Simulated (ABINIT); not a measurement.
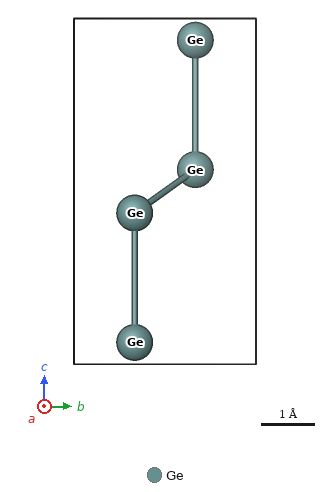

Fig. 1: The structure (ball-and-stick view of the cell of the calculation, along the a axis). An atom can appear more than once, as a periodic image. Near neighbours in the periodic cell (some may lie outside the picture): Ge has 4 Ge at 2.46 to 2.47 Å.

# Run report: Ge, rpa calculation (part 1 of 3)

System: Ge (P6₃/mmc, 4 atoms in the cell).
Method: Kohn-Sham DFT of a periodic cell, PBEsol, PseudoDojo NC SR PBEsol v0.4.1 standard, RPA, no spin polarisation (ABINIT 10.8.3).

The structure derives from a Materials Project entry.

The program's output
```
.Version 10.8.3 of ABINIT
 DATASET    1 : space group P6_3/m m c (#194); Bravais hP (primitive hexag.)
================================================================================
 Values of the parameters that define the memory need for DATASET  1.
     intxc =       0    ionmov =       0      iscf =       7    lmnmax =       6
     lnmax =       6     mgfft =      72  mpssoang =       3    mqgrid =    3501
     natom =       4  nloc_mem =       1    nspden =       1   nspinor =       1
    nsppol =       1      nsym =      24    n1xccc =    2501    ntypat =       1
    occopt =       1   xclevel =       2
       mpw =        7224          nfft =      145800          nkpt =           6
================================================================================
================================================================================

 DATASET    2 : space group P6_3/m m c (#194); Bravais hP (primitive hexag.)
================================================================================
 Values of the parameters that define the memory need for DATASET  2.
     intxc =       0    ionmov =       0      iscf =      -2    lmnmax =       6
     lnmax =       6     mgfft =      72  mpssoang =       3    mqgrid =    3501
     natom =       4  nloc_mem =       1    nspden =       1   nspinor =       1
    nsppol =       1      nsym =      24    n1xccc =    2501    ntypat =       1
    occopt =       1   xclevel =       2
       mpw =        7224          nfft =      145800          nkpt =           6
================================================================================
================================================================================

 DATASET    3 : space group P6_3/m m c (#194); Bravais hP (primitive hexag.)
================================================================================
 Values of the parameters that define the memory need for DATASET  3.
     intxc =       0    ionmov =       0      iscf =       7    lmnmax =       6
     lnmax =       6     mgfft =      54  mpssoang =       3    mqgrid =    3001
     natom =       4  nloc_mem =       1    nspden =       1   nspinor =       1
    nsppol =       1      nsym =      24    n1xccc =    2501    ntypat =       1
    occopt =       1   xclevel =       2
       mpw =        3264          nfft =       69984          nkpt =           6
================================================================================
================================================================================

--------------------------------------------------------------------------------
------------- Echo of variables that govern the present computation ------------
--------------------------------------------------------------------------------
 -outvars: echo values of preprocessed input variables --------
            acell      1.0000000000E+00  1.0000000000E+00  1.0000000000E+00 Bohr
              amu      7.26100000E+01
          chkprim           0
      chksymtnons           0
           diemac      6.00000000E+00
             ecut1     3.90000000E+01 Hartree
             ecut2     3.90000000E+01 Hartree
             ecut3     2.30000000E+01 Hartree
          ecuteps1     0.00000000E+00 Hartree
          ecuteps2     0.00000000E+00 Hartree
          ecuteps3     5.50000000E+00 Hartree
           ecutsm      5.00000000E-01 Hartree
          ecutwfn1     0.00000000E+00 Hartree
          ecutwfn2     0.00000000E+00 Hartree
          ecutwfn3     2.30000000E+01 Hartree
           getden1          0
           getden2          1
           getden3          0
           getwfk1          0
           getwfk2          0
           getwfk3          2
        gwcalctyp1          0
        gwcalctyp2          0
        gwcalctyp3          1
        gwrpacorr1          0
        gwrpacorr2          0
        gwrpacorr3          1
             iscf1          7
             iscf2         -2
             iscf3          7
              ixc     -116133
           jdtset        1    2    3
         kptrlatt        3    0    0      0    3    0      0    0    2
          kptrlen      2.27040801E+01
            natom           4
            nband1         28
            nband2        268
            nband3        244
           nbdbuf1          0
           nbdbuf2         24
           nbdbuf3          0
           ndtset           3
          nfreqim1         -1
          nfreqim2         -1
          nfreqim3          6
            ngfft1         45      45      72
            ngfft2         45      45      72
            ngfft3         36      36      54
             nkpt           6
           npweps1          0
           npweps2          0
           npweps3        373
            nstep1         80
            nstep2        120
            nstep3         80
             nsym          24
           ntypat           1
        optdriver1          0
        optdriver2          0
        optdriver3          3
           prtden1          1
           prtden2          0
           prtden3          1
        prtebands           0
           prteig           0
            prtwf1          0
            prtwf2          1
            prtwf3          1
            rprim      7.5680266978E+00  0.0000000000E+00  0.0000000000E+00
                      -3.7840133489E+00  6.5541033864E+00  0.0000000000E+00
                       0.0000000000E+00  0.0000000000E+00  1.2450983308E+01
          spgroup         194
           tolsym      1.00000000E-06
           tolvrs1     1.00000000E-12
           tolvrs2     0.00000000E+00
           tolvrs3     0.00000000E+00
           tolwfr1     0.00000000E+00
           tolwfr2     1.00000000E-12
           tolwfr3     0.00000000E+00
            typat      1  1  1  1
           xangst      1.6919090357E-17  2.3121880984E+00  6.1749782516E+00
                       2.0024136286E+00  1.1560940492E+00  2.8805899438E+00
                       1.6919090357E-17  2.3121880984E+00  3.7081866717E+00
                       2.0024136286E+00  1.1560940492E+00  4.1379836395E-01
            xcart      3.1972447075E-17  4.3694022576E+00  1.1669017729E+01
                       3.7840133489E+00  2.1847011288E+00  5.4435260748E+00
                       3.1972447075E-17  4.3694022576E+00  7.0074572333E+00
                       3.7840133489E+00  2.1847011288E+00  7.8196557921E-01
             xred      3.3333333333E-01  6.6666666667E-01  9.3719648000E-01
                       6.6666666667E-01  3.3333333333E-01  4.3719648000E-01
                       3.3333333333E-01  6.6666666667E-01  5.6280352000E-01
                       6.6666666667E-01  3.3333333333E-01  6.2803520000E-02
            znucl       32.00000

================================================================================

 chkinp: Checking input parameters for consistency, jdtset=   1.

 chkinp: Checking input parameters for consistency, jdtset=   2.

 chkinp: Checking input parameters for consistency, jdtset=   3.

================================================================================
== DATASET  1 ==================================================================

--- !DatasetInfo
iteration_state: {dtset: 1, }
dimensions: {natom: 4, nkpt: 6, mband: 28, nsppol: 1, nspinor: 1, nspden: 1, mpw: 7224, }
cutoff_energies: {ecut:  39.0, pawecutdg:  -1.0, }
electrons: {nelect:   5.60000000E+01, charge:   0.00000000E+00, occopt:   1.00000000E+00, tsmear:   1.00000000E-02, }
meta: {optdriver: 0, ionmov: 0, optcell: 0, iscf: 7, paral_kgb: 0, }
...

 Real(R)+Recip(G) space primitive vectors, cartesian coordinates (Bohr,Bohr^-1):
 R(1)=  7.5680267  0.0000000  0.0000000  G(1)=  0.1321348  0.0762881  0.0000000
 R(2)= -3.7840133  6.5541034  0.0000000  G(2)=  0.0000000  0.1525762  0.0000000
 R(3)=  0.0000000  0.0000000 12.4509833  G(3)=  0.0000000  0.0000000  0.0803149
 Unit cell volume ucvol=  6.1758906E+02 bohr^3
 Angles (23,13,12)=  9.00000000E+01  9.00000000E+01  1.20000000E+02 degrees

 getcut: wavevector=  0.0000  0.0000  0.0000  ngfft=  45  45  72
         ecut(hartree)=     39.000   => boxcut(ratio)=   2.05699

--- Pseudopotential description ------------------------------------------------
- pspini: atom type   1  psp file is ./Ge.upf
  32.00000  14.00000  180301                  znucl, zion, pspdat
12 -116133 2 -1 1560                          pspcod,pspxc,lmax,lloc,mmax
     nproj     2     2     2

   6.91432303E+03                                ecore*ucvol(ha*bohr**3)
--------------------------------------------------------------------------------

================================================================================

--- !BeginCycle
iteration_state: {dtset: 1, }
solver: {iscf: 7, nstep: 80, nline: 4, wfoptalg: 0, }
tolerances: {tolvrs: 1.00E-12, }
...

     iter   Etot(hartree)      deltaE(h)  residm     vres2
 ETOT  1  -343.36695624772    -3.434E+02 7.345E-01 7.540E+03
 ETOT  2  -355.13154329214    -1.176E+01 1.202E-01 9.607E+03
 ETOT  3  -356.45716233016    -1.326E+00 9.384E-03 2.228E+03
 ETOT  4  -356.62102352964    -1.639E-01 2.931E-02 1.106E+03
 ETOT  5  -356.70141252252    -8.039E-02 1.253E-03 5.377E+02
 ETOT  6  -356.74954191056    -4.813E-02 1.736E-04 1.959E+02
 ETOT  7  -356.76884982991    -1.931E-02 1.409E-04 5.984E+01
 ETOT  8  -356.77740235829    -8.553E-03 4.867E-05 3.612E-01
 ETOT  9  -356.77746508252    -6.272E-05 3.089E-05 3.461E-02
 ETOT 10  -356.77747347723    -8.395E-06 2.142E-06 1.622E-05
 ETOT 11  -356.77747501277    -1.536E-06 6.705E-06 4.046E-06
 ETOT 12  -356.77747571888    -7.061E-07 5.479E-07 2.166E-06
 ETOT 13  -356.77747603346    -3.146E-07 1.552E-06 1.254E-07
 ETOT 14  -356.77747618653    -1.531E-07 1.144E-07 1.091E-07
 ETOT 15  -356.77747626192    -7.538E-08 4.934E-07 2.315E-09
 ETOT 16  -356.77747629946    -3.755E-08 2.762E-08 1.770E-08
 ETOT 17  -356.77747631826    -1.879E-08 1.282E-07 7.867E-10
 ETOT 18  -356.77747632777    -9.512E-09 7.228E-09 5.660E-09
 ETOT 19  -356.77747633263    -4.859E-09 3.372E-08 2.197E-10
 ETOT 20  -356.77747633516    -2.528E-09 1.906E-09 5.023E-09
 ETOT 21  -356.77747633648    -1.320E-09 8.863E-09 3.783E-10
 ETOT 22  -356.77747633719    -7.166E-10 6.945E-10 3.037E-09
 ETOT 23  -356.77747633758    -3.840E-10 2.313E-09 4.698E-10
 ETOT 24  -356.77747633780    -2.279E-10 3.533E-10 1.300E-09
 ETOT 25  -356.77747633793    -1.297E-10 6.006E-10 3.861E-10
 ETOT 26  -356.77747633802    -8.214E-11 1.803E-10 9.518E-10
 ETOT 27  -356.77747633806    -4.746E-11 2.853E-10 1.308E-10
 ETOT 28  -356.77747633809    -2.558E-11 9.207E-11 1.215E-10
 ETOT 29  -356.77747633812    -2.819E-11 1.449E-10 3.533E-10
 ETOT 30  -356.77747633813    -1.637E-11 4.714E-11 8.025E-11
 ETOT 31  -356.77747633815    -1.319E-11 7.369E-11 1.641E-10
 ETOT 32  -356.77747633815    -3.809E-12 2.363E-11 1.089E-09
 ETOT 33  -356.77747633816    -6.537E-12 3.890E-11 3.590E-09
 ETOT 34  -356.77747633816     5.684E-14 1.187E-11 1.858E-09
 ETOT 35  -356.77747633817    -8.811E-12 1.940E-11 9.863E-10
 ETOT 36  -356.77747633816     9.948E-12 6.090E-12 1.226E-09
 ETOT 37  -356.77747633817    -1.120E-11 1.002E-11 1.792E-09
 ETOT 38  -356.77747633816     6.764E-12 3.036E-12 2.312E-09
 ETOT 39  -356.77747633816    -2.444E-12 5.201E-12 3.146E-09
 ETOT 40  -356.77747633816     2.274E-13 1.510E-12 3.361E-09
 ETOT 41  -356.77747633817    -3.240E-12 2.659E-12 3.651E-09
 ETOT 42  -356.77747633816     6.082E-12 7.586E-13 3.691E-09
 ETOT 43  -356.77747633816    -5.514E-12 1.275E-12 2.314E-09
 ETOT 44  -356.77747633816     1.421E-12 4.826E-13 4.705E-11
 ETOT 45  -356.77747633817    -3.354E-12 5.864E-13 1.240E-11
 ETOT 46  -356.77747633816     5.230E-12 2.437E-13 2.492E-12
 ETOT 47  -356.77747633816     1.194E-12 2.964E-13 1.144E-14

 At SCF step   47       vres2   =  1.14E-14 < tolvrs=  1.00E-12 =>converged.

 Cartesian components of stress tensor (hartree/bohr^3)
  sigma(1 1)= -1.38025458E-04  sigma(3 2)=  0.00000000E+00
  sigma(2 2)= -1.38025510E-04  sigma(3 1)=  0.00000000E+00
  sigma(3 3)=  3.42554008E-05  sigma(2 1)=  0.00000000E+00

--- !ResultsGS
iteration_state: {dtset: 1, }
comment   : Summary of ground state results
lattice_vectors:
- [  7.5680267,   0.0000000,   0.0000000, ]
- [ -3.7840133,   6.5541034,   0.0000000, ]
- [  0.0000000,   0.0000000,  12.4509833, ]
lattice_lengths: [   7.56803,    7.56803,   12.45098, ]
lattice_angles: [ 90.000,  90.000, 120.000, ] # degrees, (23, 13, 12)
lattice_volume:   6.1758906E+02
convergence: {deltae:  1.194E-12, res2:  1.144E-14, residm:  2.964E-13, diffor: null, }
etotal    :  -3.56777476E+02
entropy   :   0.00000000E+00
fermie    :   1.42242983E-01
cartesian_stress_tensor: # hartree/bohr^3
- [ -1.38025458E-04,   0.00000000E+00,   0.00000000E+00, ]
- [  0.00000000E+00,  -1.38025510E-04,   0.00000000E+00, ]
- [  0.00000000E+00,   0.00000000E+00,   3.42554008E-05, ]
pressure_GPa:   2.3713E+00
xred      :
- [  3.3333E-01,   6.6667E-01,   9.3720E-01, Ge]
- [  6.6667E-01,   3.3333E-01,   4.3720E-01, Ge]
- [  3.3333E-01,   6.6667E-01,   5.6280E-01, Ge]
- [  6.6667E-01,   3.3333E-01,   6.2804E-02, Ge]
cartesian_forces: # hartree/bohr
- [  2.73248446E-26,  -1.57760063E-26,  -2.56077273E-03, ]
- [ -4.55414076E-26,  -1.57760063E-26,  -2.56077273E-03, ]
- [  9.10828152E-27,  -2.62933439E-26,   2.56077273E-03, ]
- [  9.10828152E-27,   5.78453566E-26,   2.56077273E-03, ]
force_length_stats: {min:   2.56077273E-03, max:   2.56077273E-03, mean:   2.56077273E-03, }
...

 Integrated electronic density in atomic spheres:
 ------------------------------------------------
 Atom  Sphere_radius  Integrated_density
    1        2.00000         11.56587361
    2        2.00000         11.56587361
    3        2.00000         11.56587361
    4        2.00000         11.56587361
================================================================================

 ----iterations are completed or convergence reached----

 Mean square residual over all n,k,spin=   17.654E-16; max=  29.642E-14
 reduced coordinates (array xred) for    4 atoms
       0.333333333333      0.666666666667      0.937196480000
       0.666666666667      0.333333333333      0.437196480000
       0.333333333333      0.666666666667      0.562803520000
       0.666666666667      0.333333333333      0.062803520000
 rms dE/dt=  1.8408E-02; max dE/dt=  3.1884E-02; dE/dt below (all hartree)
    1      -0.000000000000      0.000000000000      0.031884138485
    2       0.000000000000     -0.000000000000      0.031884138485
    3      -0.000000000000      0.000000000000     -0.031884138485
    4      -0.000000000000     -0.000000000000     -0.031884138485

 cartesian coordinates (angstrom) at end:
    1      0.00000000000000     2.31218809842142     6.17497825156253
    2      2.00241362863216     1.15609404921071     2.88058994380740
    3      0.00000000000000     2.31218809842142     3.70818667170286
    4      2.00241362863216     1.15609404921071     0.41379836394773

 cartesian forces (hartree/bohr) at end:
    1      0.00000000000000    -0.00000000000000    -0.00256077272745
    2     -0.00000000000000    -0.00000000000000    -0.00256077272745
    3      0.00000000000000    -0.00000000000000     0.00256077272745
    4      0.00000000000000     0.00000000000000     0.00256077272745
 frms,max,avg= 1.4784628E-03 2.5607727E-03   0.000E+00  0.000E+00  0.000E+00 h/b

 cartesian forces (eV/Angstrom) at end:
    1      0.00000000000000    -0.00000000000000    -0.13168022807166
    2     -0.00000000000000    -0.00000000000000    -0.13168022807166
    3      0.00000000000000    -0.00000000000000     0.13168022807166
    4      0.00000000000000     0.00000000000000     0.13168022807166
 frms,max,avg= 7.6025615E-02 1.3168023E-01   0.000E+00  0.000E+00  0.000E+00 e/A
 length scales=  1.000000000000  1.000000000000  1.000000000000 bohr
              =  0.529177210544  0.529177210544  0.529177210544 angstroms
 Fermi (or HOMO) energy (hartree) =   0.14224   Average Vxc (hartree)=  -0.37345
 Eigenvalues (hartree) for nkpt=   6  k points:
 kpt#   1, nband= 28, wtk=  0.05556, kpt=  0.0000  0.0000  0.0000 (reduced coord)
  -0.77043   -0.77043   -0.76934   -0.76898   -0.76898   -0.76884   -0.76819   -0.76819
  -0.76622   -0.76622   -0.76174   -0.76174   -0.76142   -0.76081   -0.76046   -0.76046
  -0.75988   -0.75988   -0.75875   -0.75875   -0.32576   -0.25038   -0.13561    0.08881
   0.08881    0.13662    0.13907    0.14224
 prteigrs : prtvol=0 or 1, do not print more k-points.

--- !EnergyTerms
iteration_state     : {dtset: 1, }
comment             : Components of total free energy in Hartree
kinetic             :  2.67946701943320E+02
hartree             :  1.11432880043606E+02
xc                  : -8.63846443801886E+01
Ewald energy        : -1.96534313064145E+02
psp_core            :  1.11956695435992E+01
local_psp           : -2.75835725407179E+02
non_local_psp       : -1.88598045017174E+02
total_energy        : -3.56777476338160E+02
total_energy_eV     : -9.70840971250402E+03
band_energy         : -3.15872897294113E+01
...

 Cartesian components of stress tensor (hartree/bohr^3)
  sigma(1 1)= -1.38025458E-04  sigma(3 2)=  0.00000000E+00
  sigma(2 2)= -1.38025510E-04  sigma(3 1)=  0.00000000E+00
  sigma(3 3)=  3.42554008E-05  sigma(2 1)=  0.00000000E+00

-Cartesian components of stress tensor (GPa)         [Pressure=  2.3713E+00 GPa]
- sigma(1 1)= -4.06084916E+00  sigma(3 2)=  0.00000000E+00
- sigma(2 2)= -4.06085071E+00  sigma(3 1)=  0.00000000E+00
- sigma(3 3)=  1.00782869E+00  sigma(2 1)=  0.00000000E+00

================================================================================
== DATASET  2 ==================================================================

--- !DatasetInfo
iteration_state: {dtset: 2, }
dimensions: {natom: 4, nkpt: 6, mband: 268, nsppol: 1, nspinor: 1, nspden: 1, mpw: 7224, }
cutoff_energies: {ecut:  39.0, pawecutdg:  -1.0, }
electrons: {nelect:   5.60000000E+01, charge:   0.00000000E+00, occopt:   1.00000000E+00, tsmear:   1.00000000E-02, }
meta: {optdriver: 0, ionmov: 0, optcell: 0, iscf: -2, paral_kgb: 0, }
...

 mkfilename : getden/=0, take file _DEN from output of DATASET   1.
```

Launch command: `mpirun --bind-to none -np 4 abinit run.abi > log 2>&1`.
